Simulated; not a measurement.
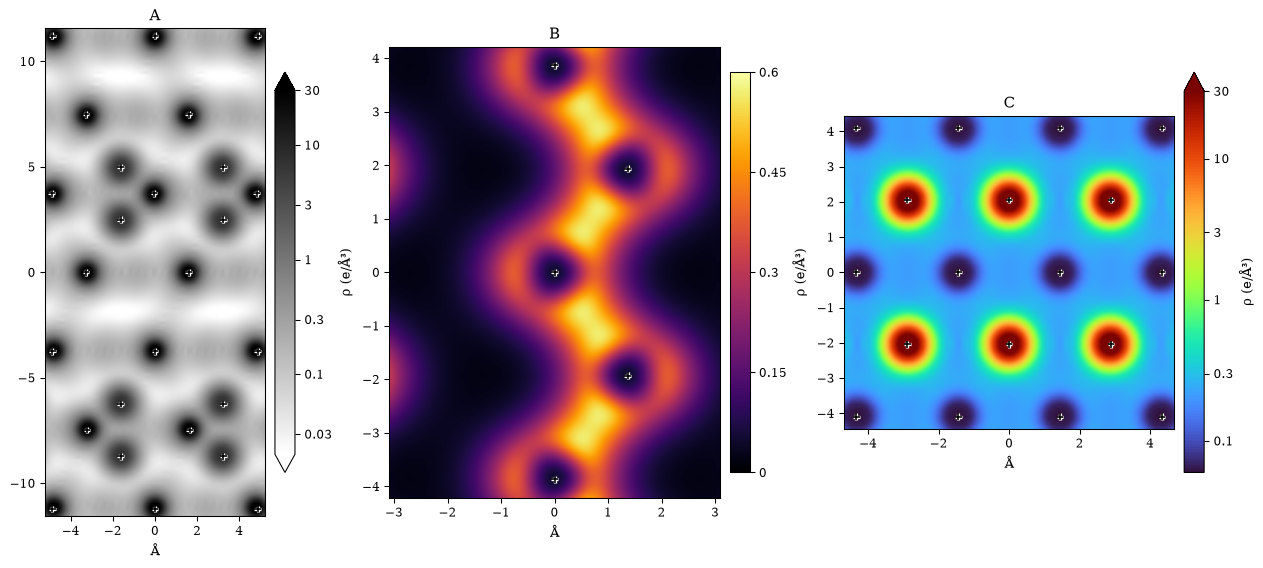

The valence charge density (pseudo) of 3 systems, each on a plane through atoms (crosses mark nuclei in the plane).

Method: DFT PBE, scalar-relativistic, plane waves, PAW.

System 1: Ga3O2, the (100) plane of the conventional cell. Space group R-3c; started from the corundum_167 prototype, which need not be the ambient phase.

```cif
data_structure
_symmetry_space_group_name_H-M 'P 1'
_symmetry_Int_Tables_number 1
_cell_length_a 4.8672
_cell_length_b 4.8672
_cell_length_c 22.4487
_cell_angle_alpha 90.000
_cell_angle_beta 90.000
_cell_angle_gamma 120.000
_cell_volume 460.55
loop_
_atom_site_label
_atom_site_type_symbol
_atom_site_fract_x
_atom_site_fract_y
_atom_site_fract_z
_atom_site_occupancy
Ga1 Ga 0.32767 0.00000 0.25000 1
Ga2 Ga 0.99434 0.33333 0.58333 1
Ga3 Ga 0.66101 0.66667 0.91667 1
Ga4 Ga 0.00000 0.32767 0.25000 1
Ga5 Ga 0.66667 0.66101 0.58333 1
Ga6 Ga 0.33333 0.99434 0.91667 1
Ga7 Ga 0.67233 0.67233 0.25000 1
Ga8 Ga 0.33899 0.00566 0.58333 1
Ga9 Ga 0.00566 0.33899 0.91667 1
Ga10 Ga 0.33899 0.33333 0.08333 1
Ga11 Ga 0.00566 0.66667 0.41667 1
Ga12 Ga 0.67233 0.00000 0.75000 1
Ga13 Ga 0.66667 0.00566 0.08333 1
Ga14 Ga 0.33333 0.33899 0.41667 1
Ga15 Ga 0.00000 0.67233 0.75000 1
Ga16 Ga 0.99434 0.66101 0.08333 1
Ga17 Ga 0.66101 0.99434 0.41667 1
Ga18 Ga 0.32767 0.32767 0.75000 1
O1 O 0.00000 0.00000 0.30533 1
O2 O 0.66667 0.33333 0.63866 1
O3 O 0.33333 0.66667 0.97200 1
O4 O 0.00000 0.00000 0.19467 1
O5 O 0.66667 0.33333 0.52800 1
O6 O 0.33333 0.66667 0.86134 1
O7 O 0.66667 0.33333 0.02800 1
O8 O 0.33333 0.66667 0.36134 1
O9 O 0.00000 0.00000 0.69467 1
O10 O 0.66667 0.33333 0.13866 1
O11 O 0.33333 0.66667 0.47200 1
O12 O 0.00000 0.00000 0.80533 1
```

System 2: AlNi, the (101̄) plane of the standardised cell. Space group P4/mmm; a cell that goes back to a database of computed crystals (as listed there, or changed since), not necessarily the ambient phase; computed without spin polarisation.

```xyz
2
Lattice="2.0428 -2.0428 0.0000 2.0428 2.0428 0.0000 0.0000 0.0000 2.9011" Properties=species:S:1:pos:R:3 pbc="T T T"
Al    0.0000    0.0000    0.0000
Ni    2.0428    0.0000    1.4506
```

System 3: Si, the (110) plane of the conventional cell. Space group Fd-3m; a cell that goes back to a database of computed crystals (as listed there, or changed since), not necessarily the ambient phase.

```xyz
8
Lattice="5.4701 0.0000 0.0000 0.0000 5.4701 0.0000 0.0000 0.0000 5.4701" Properties=species:S:1:pos:R:3 pbc="T T T"
Si    1.3675    1.3675    1.3675
Si    4.1026    4.1026    1.3675
Si    4.1026    1.3675    4.1026
Si    1.3675    4.1026    4.1026
Si    0.0000    0.0000    0.0000
Si    2.7350    2.7350    0.0000
Si    2.7350    0.0000    2.7350
Si    0.0000    2.7350    2.7350
```

### Match each panel to its system.

Panel A is system 1, Ga3O2: the plane holds Ga and O. Ga–O (2.02 Å): ρ at the midpoint is about 0.58 e/Å³. Panel B is system 3, Si: the plane holds Si. Si–Si (2.37 Å): the density is about 0.56 e/Å³ at the midpoint. Panel C is system 2, AlNi: the plane holds Al and Ni. Al–Ni (2.51 Å): the density is about 0.29 e/Å³ at the midpoint.

Wall time of the runs: PBE single point (2 atoms), 38 s on one thread; PBE cell relaxation (2 runs, 2 to 10 atoms), 2.1 s to 17 min each on 1 to 4 threads. They ran on Arm Neoverse N1 or Arm Neoverse V1. Launch command of the longest: `dft run input.yaml --threads 1 --pin off --max-ram 2560MiB --backend cpu --events-out ev --progress --plain --runs-dir out`. This isn't a like-for-like benchmark. The hosts were shared, so the times are rough. The program was a development build.
